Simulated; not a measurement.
A structure file:

```
CELL_PARAMETERS angstrom
3.55900 0.00000 0.00000
0.00000 3.55900 0.00000
0.00000 0.00000 3.55900
ATOMIC_POSITIONS crystal
Y 0.50000 0.50000 0.50000
Au 0.00000 0.00000 0.00000
```

### What would you see if this were drawn?

Formula: YAu. The lattice is primitive cubic and the space group Pm-3m (No. 221). The prototype is caesium chloride (CsCl, B2) type. Counting shared atoms by their share gives 1 Y, 1 Au, or 2 atoms. Y bonds to eight Au in a cubic arrangement at 3.08 Å. Au bonds to eight Y in a cubic arrangement at 3.08 Å. The bonds build a three-dimensional framework.

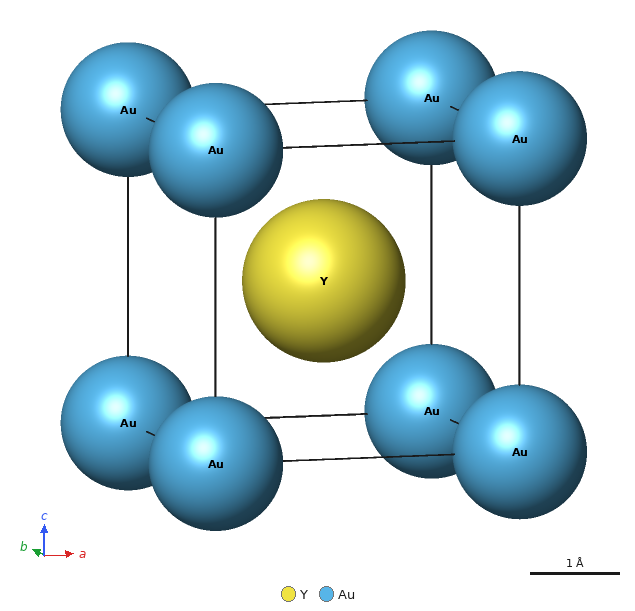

The image is a spheres-only drawing of a crystal, viewed slightly off an axis. One conventional unit cell is framed, with atoms on its boundary repeated. Colours: yttrium yellow, gold blue.

Provenance: a structure as deposited in the Crystallography Open Database. Earlier steps of the study may have refined or changed the cell and positions. It went into a calculation with the program.

Timing: the run behind this (2 atoms in its input) took 37 s of wall time on one thread of Arm Neoverse V2, with a peak memory of 0.38 GiB. The host was shared, so the time is rough. The program was a development build.
